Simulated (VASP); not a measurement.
**Energy of ThS along an even scaling of the cell**

System: ThS (2 atoms in the cell).
Method: Kohn-Sham DFT of a periodic cell, r2SCAN, VASP PAW PBE potentials, recommended, no spin polarisation (VASP 6.6.1).

The 6 runs differ only in the geometry, by an even scaling of the cell at fixed fractional positions. The structure derives from an entry of the Crystallography Open Database.

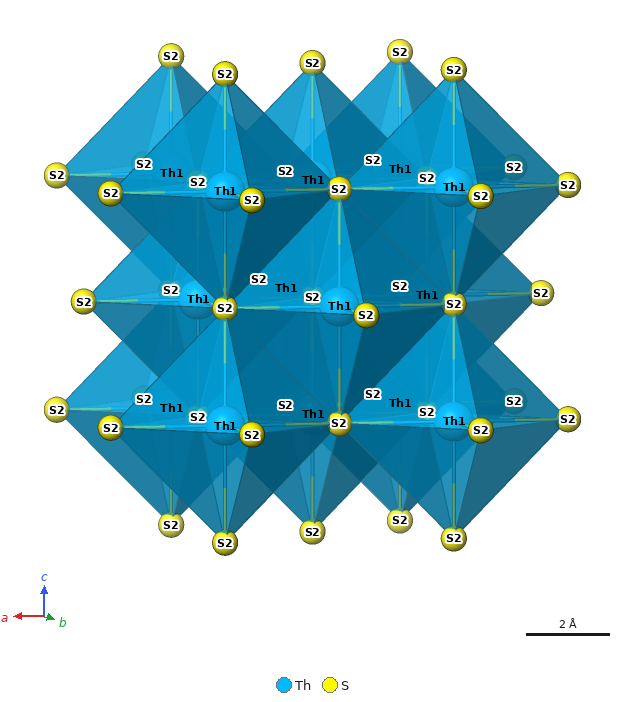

Figure 1. The structure of run 4 (polyhedral view of the cell 4 times as large as that of the calculation, set on its symmetry axes, seen at an oblique angle; polyhedra are completed across the faces of the cell; atoms are numbered from 1 in the order of the input).

## INCAR of run 4
```
SYSTEM = ThS
ALGO     = Normal         ! electronic algorithm
EDIFF    = 1E-6           ! SCF threshold, eV
ENCUT    = 520            ! plane-wave cutoff, eV
ISIF     = 2              ! what is computed and relaxed
ISMEAR   = -1             ! smearing method
LASPH    = .TRUE.         ! aspherical terms in the spheres
LCHARG   = .FALSE.        ! write CHGCAR
LMIXTAU  = .TRUE.       
LREAL    = .FALSE.        ! projectors in reciprocal space
LWAVE    = .FALSE.        ! write WAVECAR
METAGGA  = R2SCAN         ! meta-GGA
NELM     = 80             ! most SCF steps
PREC     = Accurate       ! precision mode
SIGMA    = 0.05           ! smearing width, eV
```

## KPOINTS of run 4
```
k-points
0
G
  8 8 8
  0 0 0
```

## POSCAR of run 4
```
ThS
1.0
    0.0000000000      2.8598151179      2.8598151179
    2.8598151179      0.0000000000      2.8598151179
    2.8598151179      2.8598151179      0.0000000000
Th S
1 1
Direct
    0.0000000000      0.0000000000      0.0000000000
    0.5000000000      0.5000000000      0.5000000000
```

Command:
```bash
cat potpaw_PBE.64/Th/POTCAR potpaw_PBE.64/S/POTCAR > POTCAR
mpirun -np 1 vasp_std > vasp.out
```

Lattice vectors (Å) and fractional positions of run 4:
```
   0.000000    2.859815    2.859815
   2.859815    0.000000    2.859815
   2.859815    2.859815    0.000000
Th  0.000000  0.000000  0.000000
S   0.500000  0.500000  0.500000
```

Run 3 has the same physical settings and fractional positions; its lattice vectors (Å) are:
```
   0.000000    2.841000    2.841000
   2.841000    0.000000    2.841000
   2.841000    2.841000    0.000000
```

## Results, with one run withheld

```tsv
run	volume per atom (Å³)	free energy per atom, from the lowest run given (meV)	pressure (GPa)
1	22.013	37.37	8.83
2	22.472	16.59	5.75
3	22.931	?	?
4	23.389	0.00	0.24
5	23.848	2.53	−2.08
6	24.306	11.33	−4.12
```

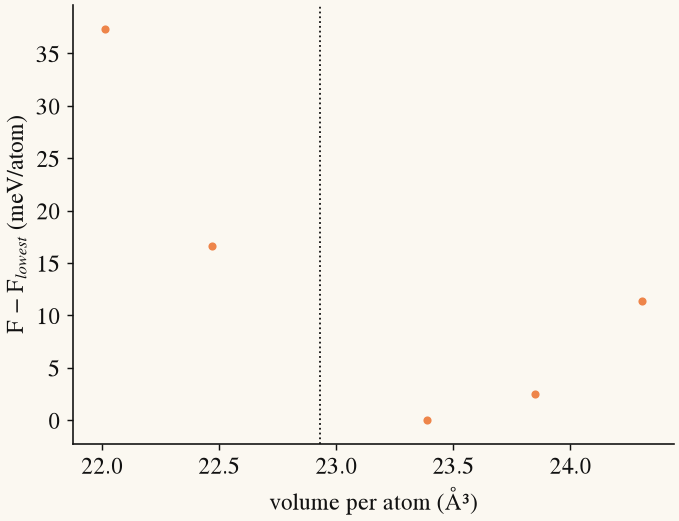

Figure 2. Free energy per atom of the runs given; the dotted line marks run 3.

Fit the runs given and predict run 3.

A cubic polynomial in V^(−2/3) (the Birch–Murnaghan form), fitted to the 5 runs given, misses them by under 0.01 meV per atom. With x = V^(−2/3) − 0.12301 Å⁻², it reads F = 1.121 + 2525.9 x + 1.3608e+06 x² + 1.8838e+06 x³ (meV per atom). At run 3 it gives 4.42 meV per atom, and the run itself gives 4.41. The slope of the fit gives a pressure −dF/dV of 2.85 GPa there, and the run prints 2.81 GPa. The fit has its minimum at 23.444 Å³ per atom, where V d²F/dV² gives 123 GPa: the bulk modulus at this level, since symmetry fixes the shape and the positions.

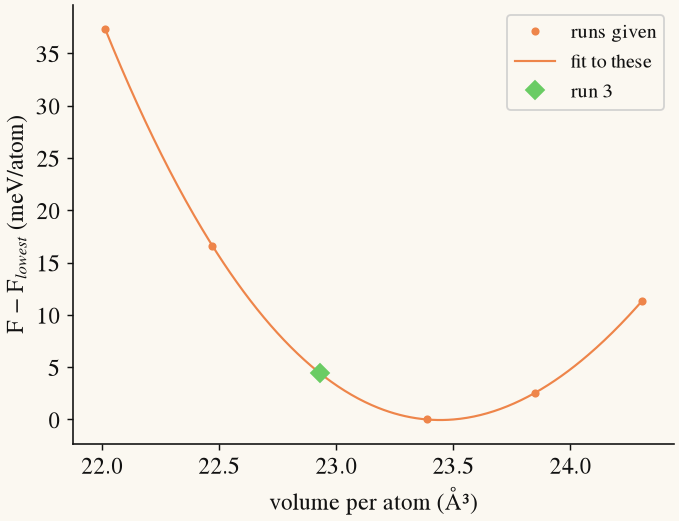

Figure 3. The fit and the withheld run.

## OSZICAR and lines of OUTCAR (run 3)
```
N       E                     dE             d eps       ncg     rms          rms(c)
DAV:   1     0.992764308671E+02    0.99276E+02   -0.85253E+03   754   0.139E+03
DAV:   2    -0.697139507087E+02   -0.16899E+03   -0.16483E+03  1042   0.298E+02
DAV:   3    -0.899444854418E+02   -0.20231E+02   -0.19655E+02  1128   0.990E+01
DAV:   4    -0.905964830612E+02   -0.65200E+00   -0.64563E+00  1151   0.190E+01
DAV:   5    -0.906178319260E+02   -0.21349E-01   -0.21309E-01  1178   0.284E+00    0.285E+01
DAV:   6    -0.854360219878E+02    0.51818E+01   -0.33857E+00   938   0.140E+01    0.208E+01
DAV:   7    -0.856188035775E+02   -0.18278E+00   -0.42047E+00  1076   0.159E+01    0.859E+00
[...]
DAV:  16    -0.855338145987E+02   -0.27220E-02   -0.10275E-03   829   0.308E-01    0.270E-01
DAV:  17    -0.855343852813E+02   -0.57068E-03   -0.61033E-04   992   0.223E-01    0.398E-01
DAV:  18    -0.855344069576E+02   -0.21676E-04   -0.73584E-05   904   0.748E-02    0.376E-01
DAV:  19    -0.855343943556E+02    0.12602E-04   -0.52407E-05  1202   0.629E-02    0.258E-01
DAV:  20    -0.855343960390E+02   -0.16834E-05   -0.52143E-05   779   0.657E-02    0.188E-01
DAV:  21    -0.855343899467E+02    0.60922E-05   -0.16614E-05  1104   0.261E-02    0.144E-01
DAV:  22    -0.855343936756E+02   -0.37289E-05   -0.38293E-06   921   0.196E-02    0.123E-01
DAV:  23    -0.855343883946E+02    0.52810E-05   -0.21275E-05  1215   0.322E-02    0.321E-02
DAV:  24    -0.855343885807E+02   -0.18610E-06   -0.13432E-06   603   0.124E-02
   1 F= -.85534389E+02 E0= -.85526638E+02  d E =-.155003E-01
[... from OUTCAR:]
  free energy    TOTEN  =       -85.53438858 eV
  energy without entropy =      -85.51888830  energy(sigma->0) =      -85.52663844
 E-fermi :   9.2813     XC(G=0): -11.6866     alpha+bet :-15.0122
  free  energy   TOTEN  =       -85.5343885807 eV
  energy  without entropy=      -85.5188883009  energy(sigma->0) =      -85.52663844
```

Notes: Spin–orbit coupling is left out, which matters for Th.

Wall-clock times with 2 atoms in the input: r2SCAN single point, 2.1 min; r2SCAN equation of state (5 runs), 2.1 to 2.5 min each. They ran on one MPI rank of Intel Xeon Platinum 8259CL (Skylake/Cascade Lake). This isn't a like-for-like benchmark. The hosts were shared with other jobs, which can slow a run.
